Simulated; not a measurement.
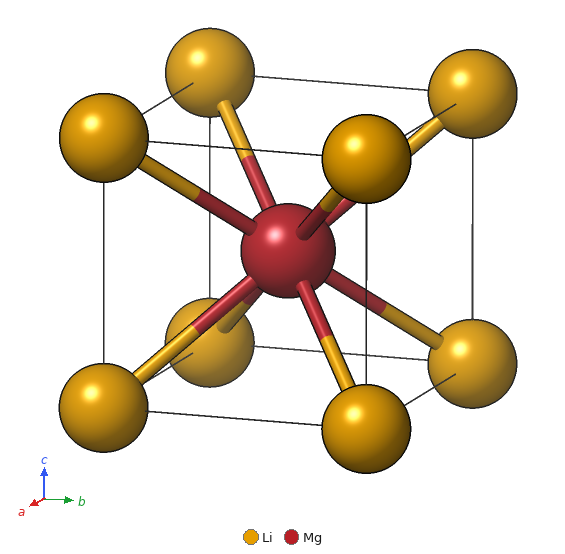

The image is a ball-and-stick drawing of a crystal, viewed slightly off an axis. The frame is the unit cell; atoms at its boundary are shown with their periodic copies.

Cell parameters: a = 3.43 Å, b = 3.47 Å, c = 3.42 Å, α = 88.84°, β = 90.15°, γ = 90.37°.

### What ratio of elements does the structure have?

LiMg. The cell holds 1 Li, 1 Mg, counting shared atoms by their share.

### What is the coordination of Mg?

Eight Li in a cubic arrangement at about 3.0 Å.

### Describe the connectivity.

The bonds build a three-dimensional framework.

### Identify the parent structure behind the distortion.

Strictly the space group is P-1 (No. 2, within 0.01 Å). It is a distorted form of a primitive cubic structure, space group Pm-3m (No. 221) within 0.25 Å: caesium chloride (CsCl, B2) type.

The structure was taken from a structure listed in the Materials Project. Earlier steps of the study may have refined or changed the cell and positions. It was the input of a calculation with the program.

Time and hardware: the PBE single point behind this (2 atoms in its input) took 12 s of wall time on one thread (processor not recorded). Command: `dft run input.yaml --threads 1 --pin off --max-ram 1331MiB --backend cpu --events-out ev --progress --plain --runs-dir out`. The program was a development build.
